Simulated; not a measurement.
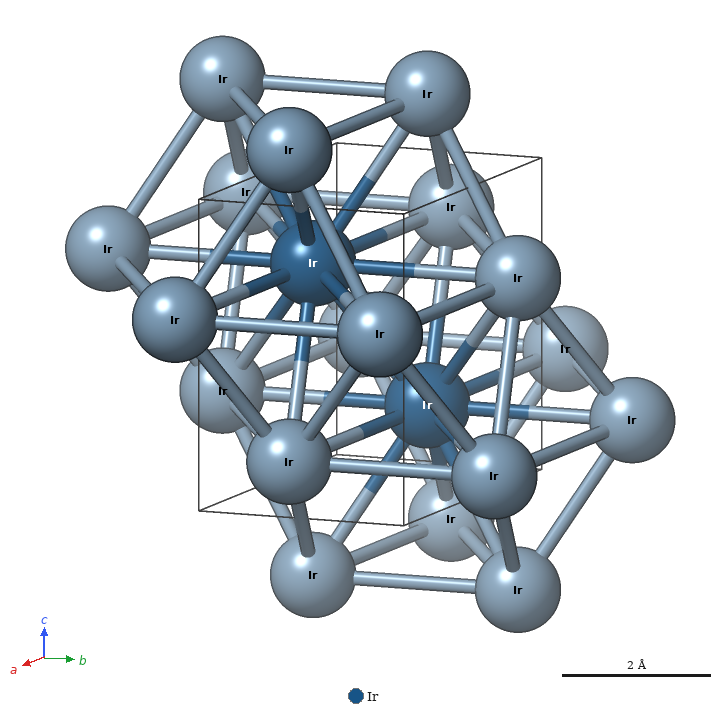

This ball-and-stick model is shown from a general direction. One conventional unit cell is outlined, and atoms on its boundary appear in each equivalent place. Every bond is drawn to its end, so some atoms lie outside the box, in fainter colours.

Ir, space group P6_3/mmc (No. 194), a = 2.83 Å, b = 2.83 Å, c = 4.53 Å, α = 90.00°, β = 90.00°, γ = 120.00°.

Calculation details: DFT r2SCAN, scalar-relativistic, plane waves, PAW; a basis cut at 500 eV, an 18×18×12 mesh of k-points, Gaussian smearing of 0.15 eV, no spin polarisation.

Does it come out as a metal, or with a gap?

No gap: in this calculation bands cross the Fermi level.

How far is the cell from zero pressure?

The computed pressure is -28.6 GPa (stretched: it would shrink). The stress isn't hydrostatic: its largest component is 29.5 GPa in size.

The structure comes from a structure listed in the Materials Project. The cell was then strained or its atoms displaced on purpose. A calculation with the program used it as input.

At this level of theory the run's own cell isn't at rest (stretched, at -29 GPa), so its distances can differ from those at equilibrium, the more so the softer the solid.

Cost: the r2SCAN single point behind this (2 atoms in its input) took 14 s (wall time) on one thread of Intel Xeon at 2.7 GHz, with a peak memory of 0.54 GiB. The command was `dft run input.yaml --threads 1 --pin off --max-ram 2560MiB --backend cpu --events-out ev --progress --plain --runs-dir out`. The host was shared with other jobs. The program was a development build.
